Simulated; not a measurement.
# Calculations on AlGa₃N₄ and related structures

**1. Relaxation**

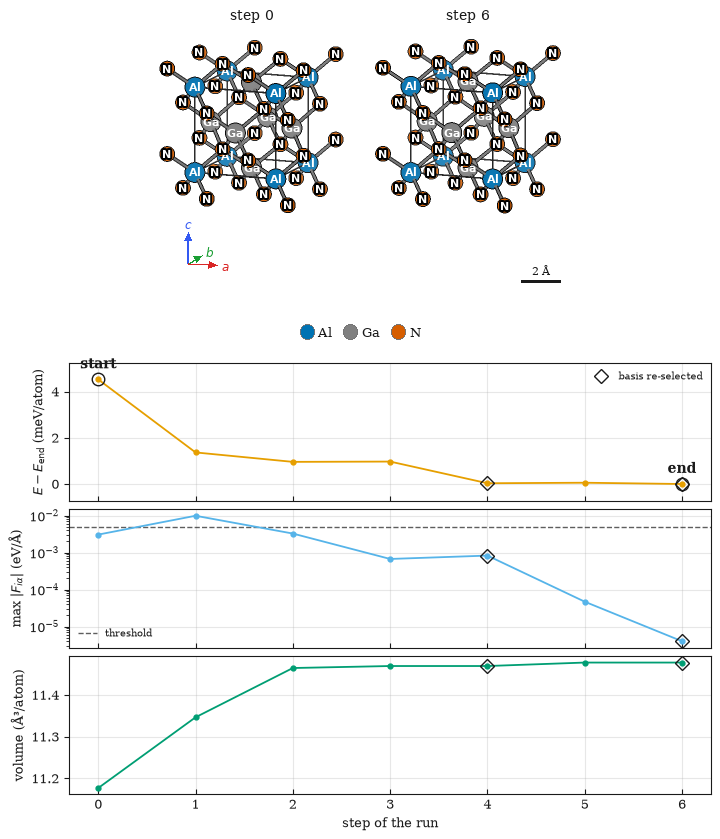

First and last geometry of a relaxation of crystalline AlGa3N4 (set up in P-43m), with the history of the run. Style: ball-and-stick. Shown: the cell of the calculation, slightly off an axis.

These are results of DFT PBE, scalar-relativistic, plane waves, PAW, not measurements. Settings: plane-wave cutoff 420 eV; k-point mesh 6 × 6 × 6; occupations gaussian; smearing width 0.02 eV; no spin polarisation; cell and atoms relaxed; force threshold 0.005 eV/Å; at most 80 steps.

> What do the curves and the structures tell?

It converged. No atom moves by more than 0.005 Å relative to the cell. Cell: a = b = c 4.472 → 4.511 Å (+0.9 %). Volume +2.7 %. Among the contacts that change: Ga–N 1.951 → 1.969 Å, Al–N 1.892 → 1.909 Å. The space group stays P-43m (No. 215). Over 4 accepted moves (6 points after the start) the energy falls by 4.5 meV per atom. The largest force component goes from 0.0031 to under 0.0001 eV/Å. The pressure goes from 4.99 to 0.00 GPa. The SCF was repeated twice at an unchanged geometry on a basis and grid sized afresh for the cell, which shifted the energy by 0.9 meV per atom at most.

**2. Relaxation**

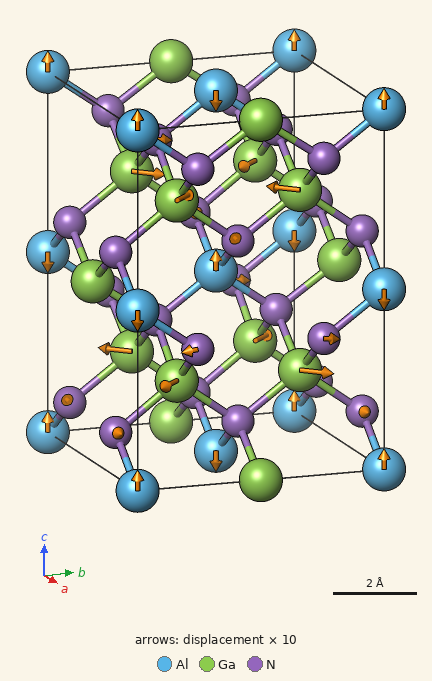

This is a relaxation of a defect cell of composition Al2Ga5N8 (cell charge −3). The starting structure is drawn; orange arrows show the displacements, 10 times their true length.

The picture is a ball-and-stick view of the conventional cell (2 times the calculation's cell), seen slightly off an axis. Lengths and directions refer to the drawn axes.

Case: Ga vacancy, atoms relaxed.

These are results of an electronic-structure code, DFT PBE, scalar-relativistic, plane waves, PAW, not measurements. Set-up: plane-wave cutoff 420 eV; k-point mesh 4 × 4 × 4; occupations gaussian; smearing width 0.05 eV; no spin polarisation; atoms relaxed in a fixed cell; force threshold 0.02 eV/Å; at most 50 steps.

> What happened in the run?

The largest moves, 0.092 Å, are those of Ga atoms. By element the largest moves are Ga 0.092 Å, Al 0.054 Å, N 0.045 Å. The cell doesn't change. Near-neighbour distances that change, for instance: Al–N 1.909 → 1.844 Å, Ga–N 1.969 → 1.913 Å, Ga–N 1.969 → 2.020 Å, Al–N 1.909 → 1.945 Å. Bond angles that change, for instance: N–Ga–N 108.3° → 103.8°, N–Al–N 109.5° → 106.5°, Ga–N–Ga 108.2° → 110.6°. The energy falls by 0.598 eV per cell of the calculation in 4 geometry steps. The largest force component goes from 2.2 to 0.0013 eV/Å.

Limits of the set-up: the periodic images lie only 6.4 Å apart, so the values are limited by the cell's size; the cell is charged, on a uniform background, and energies carry no finite-size correction.

**3. Path**

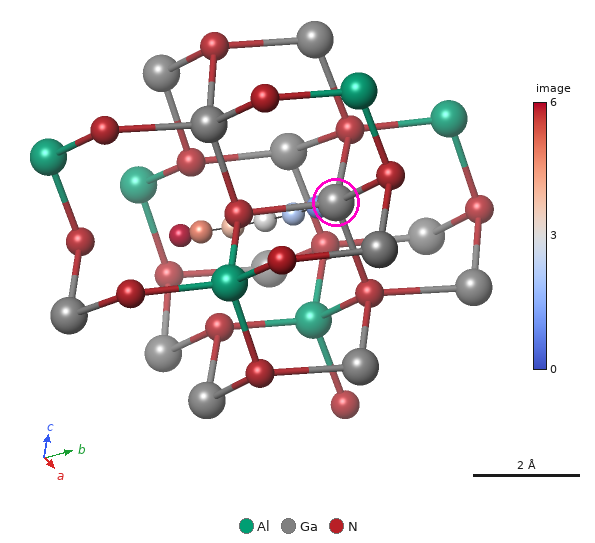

A nudged-elastic-band calculation for a defect cell of composition Al2Ga5N8 (cell charge −3) with a Ga vacancy (15 atoms in the cell). Images are numbered from 0 (start) to 6 (end). The start is drawn whole; smaller spheres mark the moving atoms (Ga) in the later images, joined by lines and coloured by the number of the image. A ball-and-stick model of the atoms within 4.6 Å of the middle of the path, seen slightly off an axis. The moving atom is ringed, with any periodic copies. Bonds to atoms that aren't drawn are left out.

Level of theory: DFT PBE, scalar-relativistic, plane waves, PAW. Set-up: plane-wave cutoff 420 eV; k-point mesh 4 × 4 × 4; Gaussian smearing 0.05 eV; 5 movable images; climbing image; force threshold 0.05 eV/Å; iteration limit 60.

### What moves, how far, and at what cost in energy?

It is a vacancy jump: a nearby atom moves into the empty site and leaves its own site empty. A Ga atom travels furthest, 3.19 Å from end to end, along −b, on a path that bends up to 0.38 Å away from the straight line. At the highest image its nearest neighbour (N) is 1.87 Å away, against 1.91 Å at the start, and the surrounding atoms stand up to 0.40 Å off the mean of their end positions. The two ends have the same energy, and the highest point, image 3, lies 2.06 eV above the start. The band is converged.

Limits of the set-up: the periodic images lie only 6.4 Å apart, so the values are limited by the cell's size; the cell is charged, on a uniform background, and energies carry no finite-size correction.

Cost: 23 min on 4 threads of Arm Neoverse N1, with other jobs on the host, peak memory 2.4 GiB.
